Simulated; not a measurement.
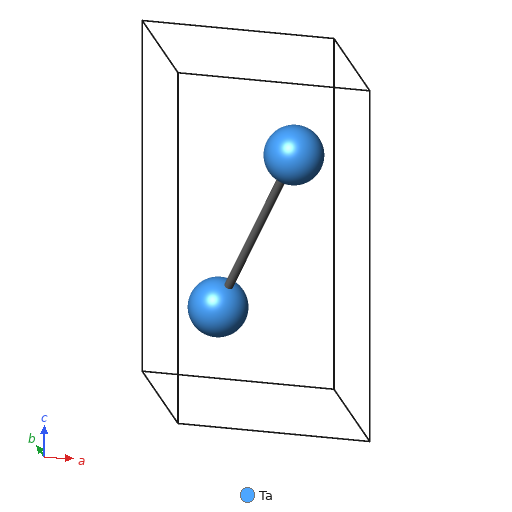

System: Ta, space group P6_3/mmc (No. 194). The picture shows the conventional cell.

Structure:
```xyz
2
Lattice="2.9004 0.0000 0.0000 -1.4502 2.5118 0.0000 0.0000 0.0000 5.1663" Properties=species:S:1:pos:R:3 pbc="T T T"
Ta    0.0000    1.6745    1.2916
Ta    1.4502    0.8373    3.8747
```

Computed with an electronic-structure code: plane-wave DFT, no spin polarisation; energies at scaled volumes of the given cell, shape and fractions fixed, counted from the fit's minimum, third-order Birch-Murnaghan fit. Level: r2SCAN.

- k mesh: 11×11×5
- occupations: Fermi–Dirac
- smearing width: 0.05 eV
- potentials: built-in PAW
- wave cutoff: 500 eV
- density cutoff: 2000 eV

What does the calculation give for the energy and pressure against volume? The volume takes the values 17.69, 18.07, 18.44, 18.82, 19.19, 19.57, 19.95 Å³/atom.

A third-order Birch–Murnaghan fit gives V0 = 18.47 Å³/atom, B0 = 198 GPa and B′ = 3.8. The energy is 21.71 meV/atom at volume 17.69 Å³/atom and 64.92 meV/atom at 19.95 Å³/atom; the lowest computed point is at volume 18.44 Å³/atom (0.02 meV/atom). The pressure falls from 9.26 GPa at volume 17.69 Å³/atom to −13.21 GPa at 19.95 Å³/atom, and changes sign near 18.47 Å³/atom.

```csv
volume (Å³/atom),energy (meV/atom),pressure (GPa)
17.69,21.71,9.26
18.07,5.59,4.54
18.44,0.02,0.27
18.82,4.02,-3.61
19.19,16.69,-7.12
19.57,37.23,-10.31
19.95,64.92,-13.21
```

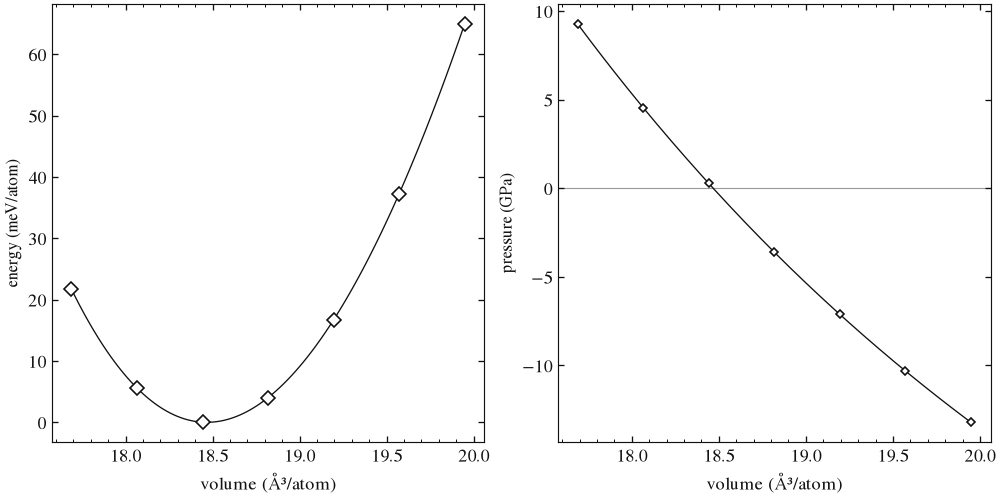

Note: shape and atomic fractions are frozen while scaling, which makes layered, chain and framework solids too stiff.

Timing: the r2SCAN equation of state behind this (2 atoms in its input) took 13 s of wall time on 2 threads of Intel Xeon 6975P-C (Granite Rapids). The host was shared, and the program was a development build.
